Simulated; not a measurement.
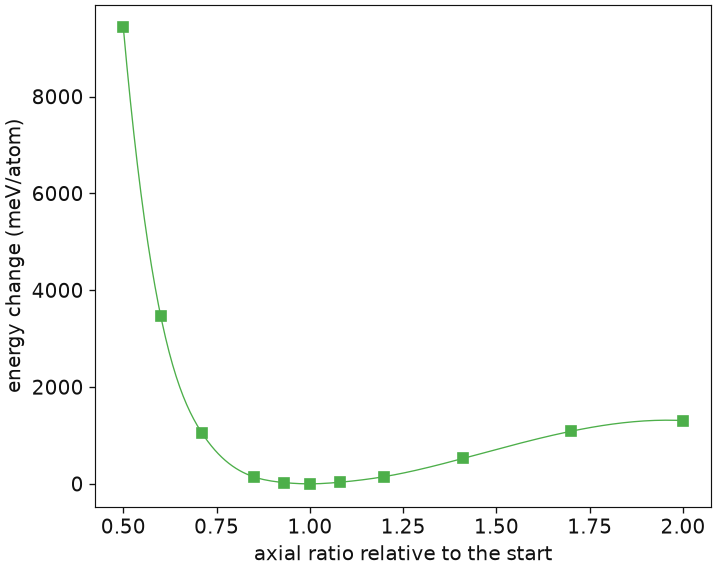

Plotted: energy change against relative axial ratio.

Computed with an electronic-structure code: deformation of a crystal at fixed volume, lengths along the axis scaled against those across it, fractional coordinates fixed, by plane-wave density functional theory with PAW datasets, free energies less that of the undisturbed cell, pressure positive in compression; scalar-relativistic. Level: PBE, no spin polarisation.

Question: For which of these solids was it computed?
A. BN, F-43m (No. 216), 6.0 Å³/atom, path tetragonal
B. Ge, Fd-3m (No. 227), 22.6 Å³/atom, path trigonal
C. Ta, Im-3m (No. 229), 18.0 Å³/atom, path trigonal

Answer: C, Ta: energy change from 0 meV/atom to 9428 meV/atom. The others give: Ge, energy change from 0 meV/atom to 6633 meV/atom; BN, energy change from 0 meV/atom to 1675 meV/atom.

For BN, limits of the calculation: gap closes along the scan on a mesh chosen for the insulator; reference crystal is not relaxed.

For Ge, limits of the calculation: atoms far too close at some points of the scan; reference crystal is not relaxed.

For Ta, limits of the calculation: atoms far too close at some points of the scan; reference crystal is not relaxed.

Time and hardware: 35 of the runs behind this (PBE single point) took 1.1 to 20 s of wall time each (median 7.1 s), on one thread of various AMD EPYC and Intel Xeon processors. Launch command: `dft run input.yaml --threads 1 --pin off --max-ram 2560MiB --backend cpu --events-out ev --progress --plain --runs-dir out`. The hosts were shared, and the program was a development build.
